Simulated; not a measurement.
## AlN: a changed input and its effect

System: AlN (Fm-3m, 4 atoms in the cell).
Method of the first run: DFT PBE, scalar-relativistic, plane waves, PAW, no spin polarisation.

The structure derives from a Materials Project entry. Text and figures count atoms from 1; the logs count them from 0 in places.

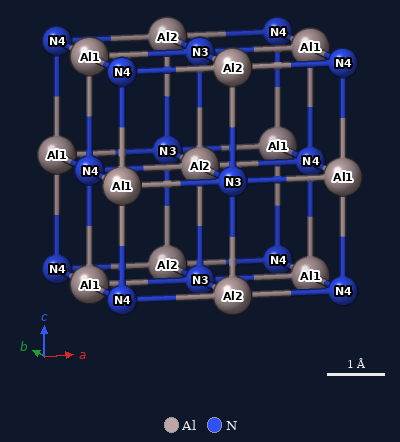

Figure 1. The input geometry (ball-and-stick view of the cell 2 times as large as that of the calculation, set on its symmetry axes, seen slightly off an axis; atoms are numbered from 1 in the order of the input). Near neighbours in the crystal (not all of them lie inside the picture): Al has 6 N at 2.04 Å; N has 6 Al at 2.04 Å.

### The input, the first run
```yaml
crystal:
  lattice:
    - [0.0, -2.0353166207, -2.0353166207]
    - [0.0, 2.0353166207, -2.0353166207]
    - [4.0706332413, 0.0, 0.0]
  atoms:
    - { symbol: Al, position: [0.5, 0.5, 0.0] }
    - { symbol: Al, position: [0.0, 0.0, 0.5] }
    - { symbol: "N", position: [0.5, 0.5, 0.5] }
    - { symbol: "N", position: [0.0, 1.0, 0.0] }
basis:
  ecutwfc: 520.0
kpoints:
  mp_grid: { grid: [8, 8, 6] }
hamiltonian:
  xc: pbe
  pseudopotentials: { kind: paw }
scf:
  occupations: { method: gaussian, width: 0.05 }
output:
  forces: true
  stress: true
  eigenvalues: true
```

Command:
```bash
dft run input.yaml --threads 1 --pin off --max-ram 2048MiB --backend cpu --events-out ev --progress --plain --runs-dir out
```

Hardware: 1 thread of Arm Neoverse N1, 98 GiB of memory available, shared host.

### Output, shortened to warnings, some set-up lines, iterations and results (the first run)
```
Basis set: ecut = 520 eV, 919 PW (Γ), exchange–correlation on 48×48×64 points (8 copies of the dense FFT grid, shifted against one another)
Symmetry: 32 space group operations
k-points: 60 of 384
Initial density: superposition of atomic densities (neutral atoms: chi_scale 0, normalization atom), corrected by the library's trained network
[...]
SCF iter   1: F=—  HF=-1847.841583 eV  |F-HF|=—  |Δ(HF+E_count)|=         —  Δρ=1.59e-3  dr2=1.76e-4  ethr=1.77e-3  ⟨swp⟩=6.0  Hψ=4589  notcnv=0
SCF iter   2: F=—  HF=-1847.841852 eV  |F-HF|=—  |Δ(HF+E_count)|=   2.69e-4  Δρ=7.59e-4  dr2=4.08e-5  ethr=1.10e-6  ⟨swp⟩=2.2  Hψ=1638  notcnv=0
SCF iter   3: F=—  HF=-1847.841874 eV  |F-HF|=—  |Δ(HF+E_count)|=   2.12e-5  Δρ=2.02e-4  dr2=1.22e-5  ethr=2.55e-7  ⟨swp⟩=2.0  Hψ=1087  notcnv=0
SCF iter   4: F=-1847.841871 eV  HF=-1847.841870 eV  |F-HF|=1.58e-7  |Δ(HF+E_count)|=   3.29e-6  Δρ=3.18e-5  dr2=9.42e-8  ethr=7.62e-8  ⟨swp⟩=2.1  Hψ=1087  notcnv=0
SCF iter   5: F=-1847.841871 eV  HF=-1847.841871 eV  |F-HF|=4.20e-9  |Δ(HF+E_count)|=   1.57e-7  Δρ=5.63e-6  dr2=3.58e-9  ethr=5.89e-10  ⟨swp⟩=2.4  Hψ=1124  notcnv=0
SCF iter   6: F=-1847.841871 eV  HF=-1847.841871 eV  |F-HF|=7.21e-11  |Δ(HF+E_count)|=   4.73e-9  Δρ=7.06e-7  dr2=1.04e-10  ethr=2.24e-11  ⟨swp⟩=2.0  Hψ=2569  notcnv=0
SCF 1 converged in 6 iterations: F = -1847.841871 eV  dr2 = 1.04e-10
SCF converged after 6 iterations
Free energy (F): -1847.841871 eV
Harris-Foulkes:  -1847.841871 eV  (|F-HF|=7.21e-11)
Internal energy: -1847.841871 eV  (E = F + TS)
E sigma→0 (E₀):  -1847.841871 eV
Fermi energy:    13.160835 eV
--- Per-component energies (eV) ---
  E_band       = 74.375756
  E_kinetic    = 323.821484
  E_local      = -342.379417  (includes V_loc(G=0)·N_el)
  E_nonlocal   = 108.388002
  E_hartree    = 124.669846
  E_xc         = -205.785966
  E_vxc        = -219.053174  (∫ρ·V_xc dr)
  E_paw        = -1189.473822  (= ΣΔE_a)
  E_vpaw       = -45.740639  (= ΣTr[D̂ρ^β])
  E_aug_tail   = 0.000017  (compensation charges beyond the density's cutoff)
  E_ewald      = -667.082015
  E_smearing   = -0.000000  (= −TS)
  E_closure    = -0.000000  (closes the sum)
  Σ components = -1847.841871   (vs F -1847.841871, Δ=0.00e0)
--- Forces (eV/Å), atoms counted from 1 ---
  atom   1  Al     0.00000000    -0.00000000     0.00000000
  atom   2  Al     0.00000000    -0.00000000    -0.00000000
  atom   3  N      0.00000000     0.00000000    -0.00000000
  atom   4  N      0.00000000    -0.00000000     0.00000000
  max |Σ_I F_I| component: 1.62e-30 eV/Å
--- Stress (GPa, compression-positive) ---
       -0.008568       0.000000       0.000000
        0.000000       0.001077       0.000000
        0.000000       0.000000       0.001077
  P = ⅓ Tr σ = -0.0021 GPa (-0.021 kbar)
```

For the second run the input was changed thus:
```diff
-    - { symbol: Al, position: [0.5, 0.5, 0.0] }
-    - { symbol: Al, position: [0.0, 0.0, 0.5] }
-    - { symbol: "N", position: [0.5, 0.5, 0.5] }
-    - { symbol: "N", position: [0.0, 1.0, 0.0] }
-basis:
-  ecutwfc: 520.0
+    - { symbol: Al, position: [0.5, 0.5, 0.0], spin: 4.0 }
+    - { symbol: Al, position: [0.0, 0.0, 0.5], spin: -1.0 }
+    - { symbol: "N", position: [0.5, 0.5, 0.5], spin: 0.5 }
+    - { symbol: "N", position: [0.0, 1.0, 0.0], spin: -1.0 }
+magnetization:
+  spin_polarized: true
```

Predict how the results change.

With the same functional and potentials, the second run lies 2.2 meV per atom higher (other lines of the input change too). With spin allowed, the absolute moment of the cell comes to 0.00 μB. The SCF takes 15 iterations against 6. The plane waves at Γ go from 919 to 673. On the same kind of shared host the second run took about 3.2 times as long. The two runs start from different initial densities, which also moves the count.

### Output, shortened to warnings, some set-up lines, iterations and results (the second run)
```
WARN: the starting moments were not kept: the SCF closed with an absolute magnetisation of 3.2e-7 μB, where they sum to 6.5 μB in size (4 sites). That is at most 0.1 of that sum. Measured as dr2_m measures the in/out step, that magnetisation stands 3.3e-14 eV from none, at or under the dr2_threshold of 1.0e-7 eV: it is no larger than a step whose dr2_m would equal this threshold. The system may …
Basis set: ecut = 420 eV, 673 PW (Γ), exchange–correlation on 40×40×60 points (8 copies of the dense FFT grid, shifted against one another)
Symmetry: 16 space group operations
k-points: 60 of 384
Initial density: superposition of atomic densities (chi_scale 0.1, normalization cell, long waves kept (reshape's long-wave potential 0.00 eV rms))
[...]
SCF iter   1: F=—  HF=-1849.012232 eV  |F-HF|=—  |Δ(HF+E_count)|=         —  Δρ=8.52e-2 (↑8.52e-2 ↓7.20e-2)  dr2=6.61e0  dr2_m=5.99e-1  M=0.000 μB ∫|m|=0.518 μB  β_m=0.30  …
SCF iter   2: F=—  HF=-1847.500533 eV  |F-HF|=—  |Δ(HF+E_count)|=    1.51e0  Δρ=4.17e-2 (↑4.17e-2 ↓3.76e-2)  dr2=5.91e-1  dr2_m=3.42e-1  M=0.000 μB ∫|m|=0.429 μB  β_m=0.30  …
SCF iter   3: F=—  HF=-1847.550429 eV  |F-HF|=—  |Δ(HF+E_count)|=   4.99e-2  Δρ=2.95e-2 (↑2.80e-2 ↓2.95e-2)  dr2=1.19e-1  dr2_m=1.96e-1  M=0.000 μB ∫|m|=0.344 μB  β_m=0.30  …
SCF iter   4: F=—  HF=-1847.647066 eV  |F-HF|=—  |Δ(HF+E_count)|=   9.66e-2  Δρ=1.90e-2 (↑1.87e-2 ↓1.90e-2)  dr2=4.19e-4  dr2_m=1.10e-1  M=0.000 μB ∫|m|=0.271 μB  β_m=0.30  …
SCF iter   5: F=—  HF=-1847.722963 eV  |F-HF|=—  |Δ(HF+E_count)|=   7.59e-2  Δρ=1.48e-2 (↑1.47e-2 ↓1.48e-2)  dr2=1.06e-4  dr2_m=6.68e-2  M=0.000 μB ∫|m|=0.212 μB  β_m=0.30  …
[... 6 lines ...]
SCF iter  12: F=—  HF=-1847.833226 eV  |F-HF|=—  |Δ(HF+E_count)|=   7.19e-7  Δρ=1.98e-5 (↑1.98e-5 ↓1.45e-5)  dr2=5.80e-8  dr2_m=8.12e-8  M=0.000 μB ∫|m|=0.000 μB  β_m=0.73  …
SCF iter  13: F=—  HF=-1847.833226 eV  |F-HF|=—  |Δ(HF+E_count)|=   2.11e-7  Δρ=2.48e-6 (↑2.32e-6 ↓2.48e-6)  dr2=1.76e-10  dr2_m=1.72e-9  M=0.000 μB ∫|m|=0.000 μB  β_m=0.80  …
SCF iter  14: F=—  HF=-1847.833226 eV  |F-HF|=—  |Δ(HF+E_count)|=   4.22e-9  Δρ=4.90e-7 (↑4.65e-7 ↓4.90e-7)  dr2=6.59e-12  dr2_m=6.65e-11  M=0.000 μB ∫|m|=0.000 μB  β_m=0.90  …
SCF iter  15: F=-1847.833226 eV  HF=-1847.833226 eV  |F-HF|=2.27e-13  |Δ(HF+E_count)|=  1.03e-10  Δρ=4.27e-8 (↑3.98e-8 ↓4.27e-8)  dr2=7.44e-13  dr2_m=4.44e-13  M=0.000 μB …
SCF 1 converged in 15 iterations: F = -1847.833226 eV  dr2 = 7.44e-13
WARN: the starting moments were not kept: the SCF closed with an absolute magnetisation of 3.2e-7 μB, where they sum to 6.5 μB in size (4 sites). That is at most 0.1 of that sum. Measured as dr2_m measures the in/out step, that magnetisation stands 3.3e-14 eV from none, at or under the …
SCF converged after 15 iterations
Magnetization: 0.0000 μB (8.0000 up, 8.0000 down)
Absolute magnetization: 0.0000 μB (∫|ρ↑−ρ↓|, with the PAW one-centre terms)
Spin contamination: 0.0000 ħ² per cell (⟨S²⟩ above its minimum at these occupations)
Per-site moments (μB) at R_I (Å): [(-2.939713085575729e-8, 0.839568106018125), (2.2993708141086483e-8, 0.839568106018125), (2.4774881330062472e-8, 0.839568106018125), (8.257961968603766e-9, 0.839568106018125)]
Free energy (F): -1847.833226 eV
Harris-Foulkes:  -1847.833226 eV  (|F-HF|=2.27e-13)
Internal energy: -1847.833226 eV  (E = F + TS)
E sigma→0 (E₀):  -1847.833226 eV
Fermi energy:    13.160270 eV
--- Per-component energies (eV) ---
  E_band       = 74.369848
  E_kinetic    = 324.010908
  E_local      = -342.371036  (includes V_loc(G=0)·N_el)
  E_nonlocal   = 108.193197
  E_hartree    = 124.668861
  E_xc         = -205.837067
  E_vxc        = -219.119360  (∫ρ·V_xc dr)
  E_paw        = -1189.416269  (= ΣΔE_a)
[...]
```

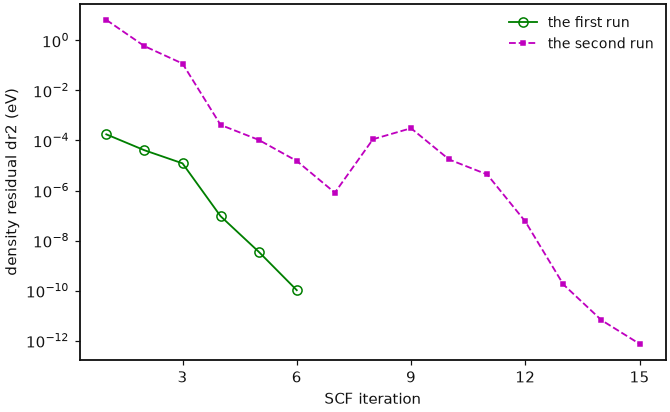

Figure 2. Convergence of the two runs: density residual dr2 against the SCF iteration. The first run takes 6 iterations in all, and the second run takes 15.

### The two runs side by side

| quantity | the first run | the second run |
| --- | --- | --- |
| outcome | converged | converged |
| free energy per atom (eV) | −461.9605 | −461.9583 |
| gap on the mesh (eV) | 4.43 | 4.43 |
| pressure (GPa) | 0.00 | −0.02 |
| largest force (eV/Å) | 0.000 | 0.000 |
| SCF iterations | 6 | 15 |
| irreducible k-points | 60 | 60 |
| plane waves at Γ | 919 | 673 |
| net moment of the cell (μB) | – | 0.00 |
| absolute moment of the cell (μB) | – | 0.00 |
| wall time (shared host) | 3.4 s | 11 s |

For the second run: Warnings: starting moments were lost or changed.
